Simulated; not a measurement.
Elastic-constant calculation of MgTl (part 2 of 2)

The same run, continued: MgTl (2 atoms in the cell); DFT LDA, scalar-relativistic, plane waves, PAW, no spin polarisation; cutoff 420 eV, 12×12×12 k-mesh, Fermi–Dirac smearing of 0.15 eV. The structure derives from an entry of the Crystallography Open Database. It belongs to a series of runs on one base structure; here: elastic constants, atoms relaxed.

Geometry of the input (Å; fractional positions):
```
3.5697  0.0000  0.0000
0.0000  3.5697  0.0000
0.0000  0.0000  3.5697
Mg 0.0000  0.0000  0.0000
Tl 0.5000  0.5000  0.5000
```

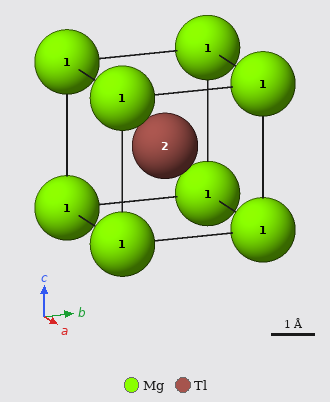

Fig. 1: The structure (spheres-only view of the cell of the calculation, seen slightly off an axis; atoms are numbered from 1 in the order of the input). An atom can appear more than once, as a periodic image.

Log, continued:
```
SCF iter   1: F=—  HF=-13048.442129 eV  |F-HF|=—  |Δ(HF+E_count)|=         —  Δρ=1.51e-5  dr2=6.42e-8  ethr=2.29e-10  ⟨swp⟩=2.4  Hψ=29667  notcnv=0  defer=4
SCF iter   2: F=—  HF=-13048.442129 eV  |F-HF|=—  |Δ(HF+E_count)|=   1.49e-8  Δρ=7.32e-6  dr2=6.25e-9  ethr=2.29e-10  ⟨swp⟩=2.0  Hψ=7367  notcnv=0  defer=4
SCF iter   3: F=—  HF=-13048.442129 eV  |F-HF|=—  |Δ(HF+E_count)|=   8.29e-9  Δρ=3.22e-6  dr2=9.84e-10  ethr=2.72e-11  ⟨swp⟩=2.0  Hψ=7109  notcnv=0  defer=4
SCF iter   4: F=—  HF=-13048.442129 eV  |F-HF|=—  |Δ(HF+E_count)|=   2.53e-9  Δρ=2.14e-7  dr2=1.95e-12  ethr=4.28e-12  ⟨swp⟩=1.0  Hψ=5107  notcnv=0  defer=4
SCF iter   5: F=-13048.442129 eV  HF=-13048.442129 eV  |F-HF|=3.64e-12  |Δ(HF+E_count)|=  1.27e-11  Δρ=2.42e-8  dr2=8.70e-14  ethr=1.00e-12  ⟨swp⟩=5.0  Hψ=18751  notcnv=0
SCF 7 converged in 5 iterations: F = -13048.442129 eV  dr2 = 8.70e-14
SCF iter   1: F=—  HF=-13048.442218 eV  |F-HF|=—  |Δ(HF+E_count)|=         —  Δρ=2.87e-6  dr2=8.71e-11  ethr=1.00e-12  ⟨swp⟩=9.1  Hψ=34603  notcnv=0
preconditioner: auto → none  [metal: Δε(μ)=0.017 eV  Ē_g=14.573 eV  σ=0.150 eV  W_gap=0.03  n_scr=6 (ndim 8)  ℏωp=21.3 eV  f_vac=0.000  D(μ)=0.73/eV (n_scr^D=0)]
SCF iter   2: F=—  HF=-13048.442218 eV  |F-HF|=—  |Δ(HF+E_count)|=   2.21e-9  Δρ=1.43e-6  dr2=2.12e-11  ethr=3.79e-13 (applied; sched 1.00e-12)  ⟨swp⟩=1.0  Hψ=7525  notcnv=0  defer=1
SCF iter   3: F=—  HF=-13048.442218 eV  |F-HF|=—  |Δ(HF+E_count)|=  7.37e-10  Δρ=5.74e-8  dr2=1.02e-12  ethr=9.20e-14 (applied; sched 1.00e-12)  ⟨swp⟩=1.0  Hψ=5095  notcnv=0  defer=14
SCF iter   4: F=-13048.442218 eV  HF=-13048.442218 eV  |F-HF|=3.64e-12  |Δ(HF+E_count)|=  5.46e-12  Δρ=6.68e-9  dr2=4.03e-15  ethr=1.00e-12  ⟨swp⟩=3.0  Hψ=19169  notcnv=0
SCF 8 converged in 4 iterations: F = -13048.442218 eV  dr2 = 4.03e-15
SCF iter   1: F=—  HF=-13048.442218 eV  |F-HF|=—  |Δ(HF+E_count)|=         —  Δρ=2.86e-6  dr2=8.71e-11  ethr=1.00e-12  ⟨swp⟩=9.0  Hψ=35945  notcnv=0  defer=1
SCF iter   2: F=—  HF=-13048.442218 eV  |F-HF|=—  |Δ(HF+E_count)|=   2.20e-9  Δρ=1.43e-6  dr2=2.11e-11  ethr=3.79e-13 (applied; sched 1.00e-12)  ⟨swp⟩=1.0  Hψ=7525  notcnv=0  defer=2
SCF iter   3: F=—  HF=-13048.442218 eV  |F-HF|=—  |Δ(HF+E_count)|=  7.28e-10  Δρ=6.21e-8  dr2=1.15e-12  ethr=9.18e-14 (applied; sched 1.00e-12)  ⟨swp⟩=1.0  Hψ=5095  notcnv=0  defer=9
SCF iter   4: F=-13048.442218 eV  HF=-13048.442218 eV  |F-HF|=0.00e0  |Δ(HF+E_count)|=  3.64e-12  Δρ=6.66e-9  dr2=3.97e-15  ethr=1.00e-12  ⟨swp⟩=3.0  Hψ=19185  notcnv=0
SCF 9 converged in 4 iterations: F = -13048.442218 eV  dr2 = 3.97e-15
SCF converged after 9 iterations
Free energy (F): -13048.442246 eV
Harris-Foulkes:  -13048.442246 eV  (|F-HF|=0.00e0)
Internal energy: -13048.386975 eV  (E = F + TS)
E sigma→0 (E₀):  -13048.414610 eV
Entropy (-TS):   -0.055271 eV (-27.636 meV/atom)
Fermi energy:    9.725435 eV
--- Per-component energies (eV) ---
  E_band       = -325.101725
  E_kinetic    = 410.849683
  E_local      = -2369.762533  (includes V_loc(G=0)·N_el)
  E_nonlocal   = 417.361077
  E_hartree    = 851.476897
  E_xc         = -258.305273
  E_vxc        = -181.369736  (∫ρ·V_xc dr)
  E_paw        = -10140.092239  (= ΣΔE_a)
  E_vpaw       = -305.134038  (= ΣTr[D̂ρ^β])
  E_aug_tail   = 0.000031  (compensation charges beyond the density's cutoff)
  E_ewald      = -1959.923534
  E_core_change = 0.008919  (= ΣΔE_core)
  E_smearing   = -0.055271  (= −TS)
  E_closure    = -0.000000  (closes the sum)
  Σ components = -13048.442246   (vs F -13048.442246, Δ=0.00e0)
--- Forces (eV/Å), atoms counted from 1 ---
  atom   1  Mg    -0.00000000    -0.00000000     0.00000000
  atom   2  Tl     0.00000000    -0.00000000    -0.00000000
  max |Σ_I F_I| component: 6.86e-29 eV/Å
--- Stress (GPa, compression-positive) ---
        0.000380       0.000000       0.000000
       -0.000000       0.000380       0.000000
        0.000000       0.000000       0.000380
  P = ⅓ Tr σ = 0.0004 GPa (0.004 kbar)
--- Band table (eV; the first three rows and the last of 84) ---
  k-point 0: bands = ["-66.1912", "-33.6162", "-33.6162", "-33.6162", "-2.1616", "-2.1616", "-1.7492", "-1.7492", "-1.7492", "-0.2537", "12.1712", "12.1712", "12.1712", "13.4790", "15.1690", "15.1690", "23.8494"]
  k-point 1: bands = ["-66.1911", "-33.6165", "-33.6162", "-33.6162", "-2.1589", "-2.1391", "-1.7596", "-1.7596", "-1.7481", "-0.1687", "11.0217", "12.2680", "12.2680", "13.9679", "15.2017", "16.0155", "22.5963"]
  k-point 2: bands = ["-66.1911", "-33.6174", "-33.6161", "-33.6161", "-2.1514", "-2.0804", "-1.7877", "-1.7877", "-1.7451", "0.0889", "9.3608", "12.5519", "12.5519", "14.3159", "15.2974", "17.8858", "21.0986"]
  k-point 83: bands = ["-66.1906", "-33.6200", "-33.6200", "-33.6200", "-2.1062", "-2.1062", "-2.1062", "-1.5183", "-1.5183", "6.0840", "9.3347", "9.3347", "9.3347", "11.9100", "11.9100", "11.9100", "11.9649"]
--- Elastic constants: 2 strain directions × 4 members + reference (group order 48) ---
  dense FFT box of the reference and of every strained cell: 25×25×25
  strains applied: 11, 23; error gains: componentwise 1.00 (the most a stress slope's error grows in a printed constant), spectral 1.73 (1 for all six strains in a standard setting)
  C = ∂σ_k/∂η_j (tension-positive GPa; Voigt order 11 22 33 23 13 12):
        40.784     45.330     45.330     -0.000     -0.000     -0.000
        45.330     40.784     45.330     -0.000     -0.000     -0.000
        45.330     45.330     40.784     -0.000     -0.000     -0.000
         0.000     -0.000      0.000      8.450     -0.000      0.000
        -0.000      0.000      0.000      0.000      8.450     -0.000
         0.000      0.000     -0.000      0.000      0.000      8.450
  reference stress σ⁰ (GPa):     -0.000     -0.000     -0.000     -0.000     -0.000      0.000
  C* (energy form; C + prestress term) asymmetry max|C*_kj − C*_jk| = 3.553e-14 GPa — a small one proves nothing (zero by symmetry where the batch's group is 432, −43m or m−3m); a large one is finite-difference/SCF noise where every solve meets its electron count
  moduli (Voigt/Reuss/Hill, GPa): K = 43.82/43.82/43.82   G = 4.16/-9.53/-2.68   E = -8.22   ν = 0.531
  mechanically stable: NO (min eigenvalue of sym C = -4.55 GPa)
  strain η (Voigt 11):  stress-route row diagonal C_11 = 40.78 GPa, energy-path curvature d²(F+E_count+ΔE)/dδ²/Ω₀ = 40.78 GPa
    cells at ±δ against ±2δ: C11 40.83 and 40.96 GPa, apart by 0.29 % of the column's largest entry
         δ    σ_11 (GPa)             F (eV)   n_scf  n_hpsi   n_pw
    -1.000e-2      -0.4123      -13048.4416653       7   59003    912   relax 0 steps, max|allowed force component| 1.97e-31 eV/Å
    -5.000e-3      -0.2050      -13048.4421018       4   45322    912   relax 0 steps, max|allowed force component| 9.52e-30 eV/Å
     5.000e-3       0.2032      -13048.4421054       4   45332    920   relax 0 steps, max|allowed force component| 3.73e-29 eV/Å
     1.000e-2       0.4069      -13048.4416742       6   52749    920   relax 0 steps, max|allowed force component| 4.93e-32 eV/Å
  strain η (Voigt 23):  stress-route row diagonal C_44 = 8.45 GPa, energy-path curvature d²(F+E_count+ΔE)/dδ²/Ω₀ = 8.45 GPa
    cells at ±δ against ±2δ: C44 8.46 and 8.48 GPa, apart by 0.31 % of the column's largest entry
         δ    σ_23 (GPa)             F (eV)   n_scf  n_hpsi   n_pw
    -1.000e-2      -0.0848      -13048.4421286       7   86340    912   relax 0 steps, max|allowed force component| 3.94e-31 eV/Å
    -5.000e-3      -0.0423      -13048.4422185       4   73030    912   relax 0 steps, max|allowed force component| 6.36e-30 eV/Å
     5.000e-3       0.0423      -13048.4422185       4   71648    912   relax 0 steps, max|allowed force component| 3.20e-30 eV/Å
     1.000e-2       0.0848      -13048.4421286       5   73281    912   relax 0 steps, max|allowed force component| 2.52e-29 eV/Å
```

File elastic.tsv:
```
# convention: tension-positive GPa; Voigt order 11 22 33 23 13 12; engineering shear strains; stresses and constants hold the Pulay correction, whose part of sigma0, of c and of each member's stress the lines and columns named pulay_correction_..._gpa give (of c_energy it is that of c and, on the columns of strains 1 to 3, that of sigma0; of a layer's constants it is that of c in the plane, times a tenth of its plane spacing in ang); where a line pulay_correction_withheld stands none holds it
# sigma0_gpa = -3.7959916116e-4 -3.7959916114e-4 -3.7959916113e-4 -0.0000000000e0 -0.0000000000e0 2.3161111831e-17
# pulay_correction_sigma0_gpa = -2.7514951927e-2 -2.7514951927e-2 -2.7514951927e-2 -5.6545683180e-21 -0.0000000000e0 -0.0000000000e0
# c_energy_asymmetry_gpa = 3.5527136788e-14
# group_order = 48
# error_gain_componentwise = 1.0000000000e0	error_gain_spectral = 1.7320508076e0
# k_voigt_gpa = 4.3815048810e1	k_reuss_gpa = 4.3815048810e1	k_hill_gpa = 4.3815048810e1
# g_voigt_gpa = 4.1605144683e0	g_reuss_gpa = -9.5274906125e0	g_hill_gpa = -2.6834880721e0
# youngs_gpa = -8.2182418372e0	poisson = 5.3126110800e-1
# min_eigenvalue_gpa = -4.5462655341e0	stable = false
# k	c_k1_gpa	c_k2_gpa	c_k3_gpa	c_k4_gpa	c_k5_gpa	c_k6_gpa	c_energy_k1_gpa	c_energy_k2_gpa	c_energy_k3_gpa	c_energy_k4_gpa	c_energy_k5_gpa	c_energy_k6_gpa	pulay_correction_c_k1_gpa	pulay_correction_c_k2_gpa	pulay_correction_c_k3_gpa	pulay_correction_c_k4_gpa	pulay_correction_c_k5_gpa	pulay_correction_c_k6_gpa
1	4.0784205121e1	4.5330470655e1	4.5330470655e1	-2.0661050642e-62	-1.6762235679e-30	-1.6762235679e-30	4.0783825522e1	4.5330091056e1	4.5330091056e1	-2.0661050642e-62	-1.6762235679e-30	-1.6762235679e-30	2.8484249983e-2	3.7368971378e-2	3.7368971378e-2	-1.7032300767e-65	-1.3818244026e-33	-1.3818244026e-33
2	4.5330470655e1	4.0784205121e1	4.5330470655e1	-1.9624985706e-62	-1.6762235679e-30	-1.5081124205e-30	4.5330091056e1	4.0783825522e1	4.5330091056e1	-1.9624985706e-62	-1.6762235679e-30	-1.5081124205e-30	3.7368971378e-2	2.8484249983e-2	3.7368971378e-2	-1.5007529393e-65	-1.3818244026e-33	-1.0532864637e-33
3	4.5330470655e1	4.5330470655e1	4.0784205121e1	-1.9624985706e-62	-1.5081124205e-30	-1.6762235679e-30	4.5330091056e1	4.5330091056e1	4.0783825522e1	-1.9624985706e-62	-1.5081124205e-30	-1.6762235679e-30	3.7368971378e-2	3.7368971378e-2	2.8484249983e-2	-1.5007529393e-65	-1.0532864637e-33	-1.3818244026e-33
4	4.3790577010e-47	-1.1649074230e-62	9.8607613153e-32	8.4496126252e0	-7.3678614691e-31	2.4928998462e-31	4.3790577010e-47	-1.1649074230e-62	9.8607613153e-32	8.4496126252e0	-7.3678614691e-31	2.4928998462e-31	5.3455294202e-51	5.1516141496e-66	6.9320331019e-66	-6.9803454951e-3	-1.8746444634e-34	-1.3931619774e-34
5	-6.0630298119e-63	3.4484370842e-63	8.1981902723e-32	8.4093566354e-31	8.4496126252e0	-1.4791141973e-31	-6.0630298119e-63	3.4484370842e-63	8.1981902723e-32	8.4093566354e-31	8.4496126252e0	-1.4791141973e-31	-3.3332666557e-65	-1.0443231745e-65	4.5071119753e-34	1.4957329392e-34	-6.9803454951e-3	-1.8055593229e-35
6	4.5681494642e-31	7.5915450755e-31	-1.3137173103e-46	5.2074758315e-32	3.2093547643e-64	8.4496126252e0	2.3161111831e-17	2.3161111831e-17	2.3161111831e-17	5.2074758315e-32	3.2093547643e-64	8.4496126252e0	-1.4873344969e-34	2.1665663913e-35	-4.2764235361e-50	-1.8945576211e-35	-1.1676112812e-67	-6.9803454951e-3
```

Run time: the LDA elastic-constant run behind this (2 atoms in its input) needed 1.7 min on one thread of Arm Neoverse N1, with a peak memory of 0.47 GiB. Command: `dft run input.yaml --threads 1 --pin off --max-ram 3072MiB --backend cpu --events-out ev --progress --plain --runs-dir out`. The host was shared, and the program was a development build.
